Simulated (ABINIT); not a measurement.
# Run report: BN, single-point calculation

The run: single-point calculation of BN (2 atoms in the cell). Method and program: Kohn-Sham DFT of a periodic cell, PBEsol, JTH PAW PBE v2.0, no spin polarisation (ABINIT 10.8.3).

The structure derives from a Materials Project entry.

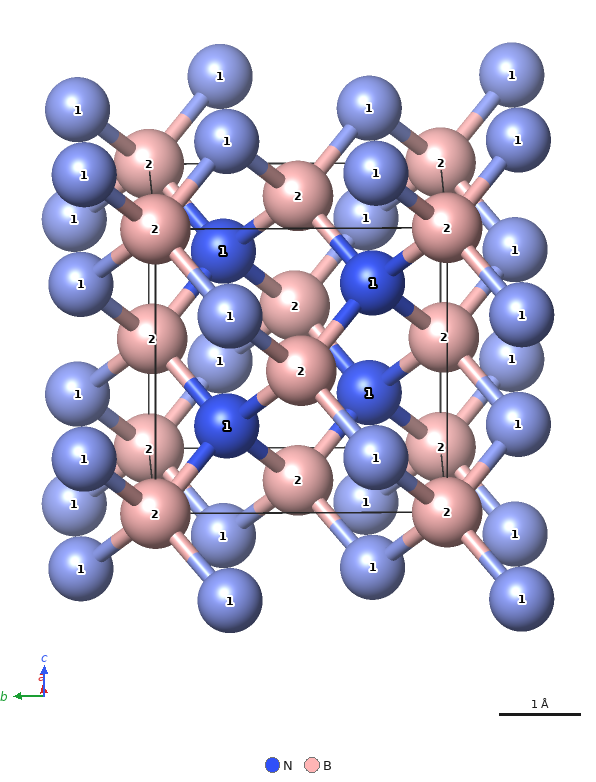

**Figure 1.** The structure (ball-and-stick view of the cell 4 times as large as that of the calculation, set on its symmetry axes, seen at an oblique angle; neighbours outside the cell are drawn fainter; atoms are numbered from 1 in the order of the input). An atom can appear more than once, as a periodic image. Near neighbours in the periodic cell (some may lie outside the picture): N has 4 B at 1.57 Å; B has 4 N at 1.57 Å.

### Input
```
pp_dirpath "./"
pseudos "N.GGA_PBE-JTH.xml, B.GGA_PBE-JTH.xml"

acell 3*1.0
rprim
     0.0000000000     3.4260753537     3.4260753537
     3.4260753537     0.0000000000     3.4260753537
     3.4260753537     3.4260753537     0.0000000000
ntypat 2
znucl 7 5
natom 2
typat 1 2
xcart
     0.9065005000     0.9065005000     0.9065005000
     0.0000000000     0.0000000000     0.0000000000 Angstrom

ecut 843.552974 eV
pawecutdg 53.0
pawxcdev 0

kptopt 1
ngkpt 13 13 13
nshiftk 1
shiftk 0.0 0.0 0.0

ixc -116133

nband 8
occopt 3
tsmear 0.05 eV

nstep 100
tolvrs 1.0e-9

iomode 3
prtwf 0
prtden 0
prteig 0
prtebands 0
enunit 2
```

Run as:
```bash
abinit run.abi > log 2>&1
```

### Log
```
.Version 10.8.3 of ABINIT
 Symmetries : space group F-4 3 m (#216); Bravais cF (face-center cubic)
================================================================================
 Values of the parameters that define the memory need of the present run
     intxc =       0    ionmov =       0      iscf =      17    lmnmax =       8
     lnmax =       4     mgfft =      27  mpssoang =       2    mqgrid =    3001
     natom =       2  nloc_mem =       2    nspden =       1   nspinor =       1
    nsppol =       1      nsym =      24    n1xccc =       1    ntypat =       2
    occopt =       3   xclevel =       2
       mpw =         676          nfft =       19683          nkpt =          84
 PAW method is used; the additional fine FFT grid is defined by:
   mgfftf=        32    nfftf =     32768
================================================================================
================================================================================

--------------------------------------------------------------------------------
------------- Echo of variables that govern the present computation ------------
--------------------------------------------------------------------------------
 -outvars: echo values of preprocessed input variables --------
            acell      1.0000000000E+00  1.0000000000E+00  1.0000000000E+00 Bohr
              amu      1.40067400E+01  1.08110000E+01
             ecut      3.10000000E+01 Hartree
           enunit           2
                       outvar_i_n : Printing only first  50 k-points.
              ixc     -116133
                       outvar_i_n : Printing only first  50 k-points.
         kptrlatt       13    0    0      0   13    0      0    0   13
          kptrlen      6.29876290E+01
            natom           2
            nband           8
            ngfft          27      27      27
          ngfftdg          32      32      32
             nkpt          84
            nstep         100
             nsym          24
           ntypat           2
                       prtocc : prtvol=0, do not print more k-points.
           occopt           3
        pawecutdg      5.30000000E+01 Hartree
         pawxcdev           0
           prtden           0
        prtebands           0
           prteig           0
            prtwf           0
            rprim      0.0000000000E+00  3.4260753537E+00  3.4260753537E+00
                       3.4260753537E+00  0.0000000000E+00  3.4260753537E+00
                       3.4260753537E+00  3.4260753537E+00  0.0000000000E+00
          spgroup         216
           tolvrs      1.00000000E-09
           tsmear      1.83746611E-03 Hartree
            typat      1  2
           useylm           1
                       outvars : Printing only first  50 k-points.
           xangst      9.0650050000E-01  9.0650050000E-01  9.0650050000E-01
                       6.0774285567E-10  6.0774285567E-10  6.0774285567E-10
            xcart      1.7130376780E+00  1.7130376780E+00  1.7130376780E+00
                       1.1484675522E-09  1.1484675522E-09  1.1484675522E-09
             xred      2.5000000017E-01  2.5000000017E-01  2.5000000017E-01
                       1.6760687283E-10  1.6760687283E-10  1.6760687283E-10
            znucl        7.00000    5.00000

================================================================================

 chkinp: Checking input parameters for consistency.

================================================================================
== DATASET  1 ==================================================================

--- !DatasetInfo
iteration_state: {dtset: 1, }
dimensions: {natom: 2, nkpt: 84, mband: 8, nsppol: 1, nspinor: 1, nspden: 1, mpw: 676, }
cutoff_energies: {ecut:  31.0, pawecutdg:  53.0, }
electrons: {nelect:   8.00000000E+00, charge:   0.00000000E+00, occopt:   3.00000000E+00, tsmear:   1.83746611E-03, }
meta: {optdriver: 0, ionmov: 0, optcell: 0, iscf: 17, paral_kgb: 0, }
...

 Real(R)+Recip(G) space primitive vectors, cartesian coordinates (Bohr,Bohr^-1):
 R(1)=  0.0000000  3.4260754  3.4260754  G(1)= -0.1459396  0.1459396  0.1459396
 R(2)=  3.4260754  0.0000000  3.4260754  G(2)=  0.1459396 -0.1459396  0.1459396
 R(3)=  3.4260754  3.4260754  0.0000000  G(3)=  0.1459396  0.1459396 -0.1459396
 Unit cell volume ucvol=  8.0430492E+01 bohr^3
 Angles (23,13,12)=  6.00000000E+01  6.00000000E+01  6.00000000E+01 degrees

 Coarse grid specifications (used for wave-functions):

 getcut: wavevector=  0.0000  0.0000  0.0000  ngfft=  27  27  27
         ecut(hartree)=     31.000   => boxcut(ratio)=   2.14416

 Fine grid specifications (used for densities):

 getcut: wavevector=  0.0000  0.0000  0.0000  ngfft=  32  32  32
         ecut(hartree)=     53.000   => boxcut(ratio)=   2.01528

--- Pseudopotential description ------------------------------------------------
- pspini: atom type   1  psp file is ./N.GGA_PBE-JTH.xml
 Pseudopotential format is: paw10
 basis_size (lnmax)=  4 (lmn_size=  8), orbitals=   0   0   1   1
 Spheres core radius: rc_sph= 1.20497474
 Shapefunction is SIN type: shapef(r)=[sin(pi*r/rshp)/(pi*r/rshp)]**2
 Radius for shape functions =  1.00243812
 Compensation charge density is not taken into account in XC energy/potential

- pspini: atom type   2  psp file is ./B.GGA_PBE-JTH.xml
 Pseudopotential format is: paw10
 basis_size (lnmax)=  4 (lmn_size=  8), orbitals=   0   0   1   1
 Spheres core radius: rc_sph= 1.70616958
 Shapefunction is SIN type: shapef(r)=[sin(pi*r/rshp)/(pi*r/rshp)]**2
 Radius for shape functions =  1.40269776
 Compensation charge density is not taken into account in XC energy/potential

   5.83076110E+01                                ecore*ucvol(ha*bohr**3)
--------------------------------------------------------------------------------

================================================================================

--- !BeginCycle
iteration_state: {dtset: 1, }
solver: {iscf: 17, nstep: 100, nline: 4, wfoptalg: 10, }
tolerances: {tolvrs: 1.00E-09, }
...

     iter   Etot(hartree)      deltaE(h)  residm     nres2
 ETOT  1  -12.947395951568    -1.295E+01 1.542E-01 1.777E+01
 ETOT  2  -12.946974462038     4.215E-04 4.449E-03 3.017E+00
 ETOT  3  -12.944097727520     2.877E-03 1.464E-03 2.849E-01
 ETOT  4  -12.943866270392     2.315E-04 7.577E-05 6.213E-03
 ETOT  5  -12.943873833796    -7.563E-06 9.802E-06 1.049E-03
 ETOT  6  -12.943874728530    -8.947E-07 2.937E-06 2.999E-05
 ETOT  7  -12.943874709804     1.873E-08 2.480E-07 4.458E-07
 ETOT  8  -12.943874710763    -9.591E-10 1.557E-07 1.127E-07
 ETOT  9  -12.943874710648     1.152E-10 1.576E-08 1.230E-08
 ETOT 10  -12.943874710637     1.030E-11 9.486E-09 7.024E-11

 At SCF step   10       nres2   =  7.02E-11 < tolvrs=  1.00E-09 =>converged.

 Cartesian components of stress tensor (hartree/bohr^3)
  sigma(1 1)=  2.10032918E-04  sigma(3 2)=  0.00000000E+00
  sigma(2 2)=  2.10032918E-04  sigma(3 1)=  0.00000000E+00
  sigma(3 3)=  2.10032918E-04  sigma(2 1)=  0.00000000E+00

--- !ResultsGS
iteration_state: {dtset: 1, }
comment   : Summary of ground state results
lattice_vectors:
- [  0.0000000,   3.4260754,   3.4260754, ]
- [  3.4260754,   0.0000000,   3.4260754, ]
- [  3.4260754,   3.4260754,   0.0000000, ]
lattice_lengths: [   4.84520,    4.84520,    4.84520, ]
lattice_angles: [ 60.000,  60.000,  60.000, ] # degrees, (23, 13, 12)
lattice_volume:   8.0430492E+01
convergence: {deltae:  1.030E-11, res2:  7.024E-11, residm:  9.486E-09, diffor: null, }
etotal    :  -1.29438747E+01
entropy   :   0.00000000E+00
fermie    :   3.59260634E-01
cartesian_stress_tensor: # hartree/bohr^3
- [  2.10032918E-04,   0.00000000E+00,   0.00000000E+00, ]
- [  0.00000000E+00,   2.10032918E-04,   0.00000000E+00, ]
- [  0.00000000E+00,   0.00000000E+00,   2.10032918E-04, ]
pressure_GPa:  -6.1794E+00
xred      :
- [  2.5000E-01,   2.5000E-01,   2.5000E-01,  N]
- [  1.6761E-10,   1.6761E-10,   1.6761E-10,  B]
cartesian_forces: # hartree/bohr
- [ -1.96481757E-29,  -1.96481757E-29,   5.89445272E-29, ]
- [  1.96481757E-29,   1.96481757E-29,  -5.89445272E-29, ]
force_length_stats: {min:   6.51656267E-29, max:   6.51656267E-29, mean:   6.51656267E-29, }
...

 Integrated electronic density in atomic spheres:
 ------------------------------------------------
 Atom  Sphere_radius  Integrated_density
    1        1.20497          2.70309238
    2        1.70617          2.04243646

================================================================================

 ----iterations are completed or convergence reached----

 Mean square residual over all n,k,spin=   23.338E-12; max=  94.857E-10
 reduced coordinates (array xred) for    2 atoms
       0.250000000168      0.250000000168      0.250000000168
       0.000000000168      0.000000000168      0.000000000168
 rms dE/dt=  1.9040E-28; max dE/dt=  2.6926E-28; dE/dt below (all hartree)
    1      -0.000000000000     -0.000000000000      0.000000000000
    2       0.000000000000      0.000000000000      0.000000000000

 cartesian coordinates (angstrom) at end:
    1      0.90650050000000     0.90650050000000     0.90650050000000
    2      0.00000000060774     0.00000000060774     0.00000000060774

 cartesian forces (hartree/bohr) at end:
    1     -0.00000000000000    -0.00000000000000     0.00000000000000
    2      0.00000000000000     0.00000000000000    -0.00000000000000
 frms,max,avg= 3.7623392E-29 5.8944527E-29   0.000E+00  0.000E+00  0.000E+00 h/b

 cartesian forces (eV/Angstrom) at end:
    1     -0.00000000000000    -0.00000000000000     0.00000000000000
    2      0.00000000000000     0.00000000000000    -0.00000000000000
 frms,max,avg= 1.9346726E-27 3.0310495E-27   0.000E+00  0.000E+00  0.000E+00 e/A
 length scales=  1.000000000000  1.000000000000  1.000000000000 bohr
              =  0.529177210544  0.529177210544  0.529177210544 angstroms
 Fermi (or HOMO) energy (hartree) =   0.35926   Average Vxc (hartree)=  -0.47635
 Eigenvalues (hartree) for nkpt=  84  k points:
 kpt#   1, nband=  8, wtk=  0.00046, kpt=  0.0000  0.0000  0.0000 (reduced coord)
  -0.42794    0.31300    0.31300    0.31300    0.63276    0.63276    0.63276    0.68431
      occupation numbers for kpt#   1
   2.00000    2.00000    2.00000    2.00000    0.00000    0.00000    0.00000    0.00000
 prteigrs : prtvol=0 or 1, do not print more k-points.

 Fermi (or HOMO) energy (eV) =   9.77598   Average Vxc (eV)= -12.96218
 Eigenvalues (   eV  ) for nkpt=  84  k points:
 kpt#   1, nband=  8, wtk=  0.00046, kpt=  0.0000  0.0000  0.0000 (reduced coord)
 -11.64490    8.51720    8.51720    8.51720   17.21822   17.21822   17.21822   18.62110
 prteigrs : prtvol=0 or 1, do not print more k-points.

--- !EnergyTerms
iteration_state     : {dtset: 1, }
comment             : Components of total free energy in Hartree
kinetic             :  7.89955445325448E+00
hartree             :  1.79347571164634E+00
xc                  : -3.87130332418291E+00
Ewald energy        : -1.31304314006389E+01
psp_core            :  7.24944099992149E-01
local_psp           : -7.74225705349359E+00
PAW spherical_terms :  1.38214156938389E+00
internal            : -1.29438759440386E+01
'-kT*entropy'       : -1.50992141046462E-15
total_energy        : -1.29438759440386E+01
total_energy_eV     : -3.52220807833295E+02
...

--- !EnergyTermsDC
iteration_state     : {dtset: 1, }
comment             : '"Double-counting" decomposition of free energy'
band_energy         :  1.93338477008575E-01
Ewald energy        : -1.31304314006389E+01
psp_core            :  7.24944099992149E-01
xc_dc               : -9.82183062720724E-01
PAW spherical_terms :  2.50457175721471E-01
internal            : -1.29438747106375E+01
'-kT*entropy'       : -1.50992141046462E-15
total_energy_dc     : -1.29438747106375E+01
total_energy_dc_eV  : -3.52220774270741E+02
...

--- !EnergyTermsWithPAWCore
iteration_state     : {dtset: 1, }
comment             : 'Components of total free energy, including PAW core contributions'
Total energy        : -7.93869297620345E+01
Total energy DC     : -7.93869285286333E+01
Total energy (eV)   : -2.16022840863728E+03
Total energy DC (eV): -2.16022837507473E+03
...

 Cartesian components of stress tensor (hartree/bohr^3)
  sigma(1 1)=  2.10032918E-04  sigma(3 2)=  0.00000000E+00
  sigma(2 2)=  2.10032918E-04  sigma(3 1)=  0.00000000E+00
  sigma(3 3)=  2.10032918E-04  sigma(2 1)=  0.00000000E+00

-Cartesian components of stress tensor (GPa)         [Pressure= -6.1794E+00 GPa]
- sigma(1 1)=  6.17938179E+00  sigma(3 2)=  0.00000000E+00
- sigma(2 2)=  6.17938179E+00  sigma(3 1)=  0.00000000E+00
- sigma(3 3)=  6.17938179E+00  sigma(2 1)=  0.00000000E+00

== END DATASET(S) ==============================================================
================================================================================

 -outvars: echo values of variables after computation  --------
            acell      1.0000000000E+00  1.0000000000E+00  1.0000000000E+00 Bohr
           etotal     -1.2943874711E+01
            fcart     -1.9648175720E-29 -1.9648175720E-29  5.8944527159E-29
                       1.9648175720E-29  1.9648175720E-29 -5.8944527159E-29
            rprim      0.0000000000E+00  3.4260753537E+00  3.4260753537E+00
                       3.4260753537E+00  0.0000000000E+00  3.4260753537E+00
                       3.4260753537E+00  3.4260753537E+00  0.0000000000E+00
           strten      2.1003291809E-04  2.1003291809E-04  2.1003291809E-04
                       0.0000000000E+00  0.0000000000E+00  0.0000000000E+00
           xangst      9.0650050000E-01  9.0650050000E-01  9.0650050000E-01
                       6.0774285567E-10  6.0774285567E-10  6.0774285567E-10
             xred      2.5000000017E-01  2.5000000017E-01  2.5000000017E-01
                       1.6760687283E-10  1.6760687283E-10  1.6760687283E-10
 Calculation completed.
```

### Summary

- outcome: converged
- space group (tolerance 0.01 Å): F-43m (216)
- electrons treated: 8
- free energy: −352.2208 eV
- Fermi energy: 9.776 eV
- gap on the k-point mesh: 4.34 eV
- pressure: −6.18 GPa
- largest force (length of the vector): under 0.001 eV/Å
- hardware: 1 thread of Arm Neoverse V2, 24 GiB of memory available, shared host
- wall time: 14 s
- peak memory: 0.09 GiB

### Remarks

The cell is under a tension of 6.2 GPa at this level, so it is not at its volume of zero pressure.
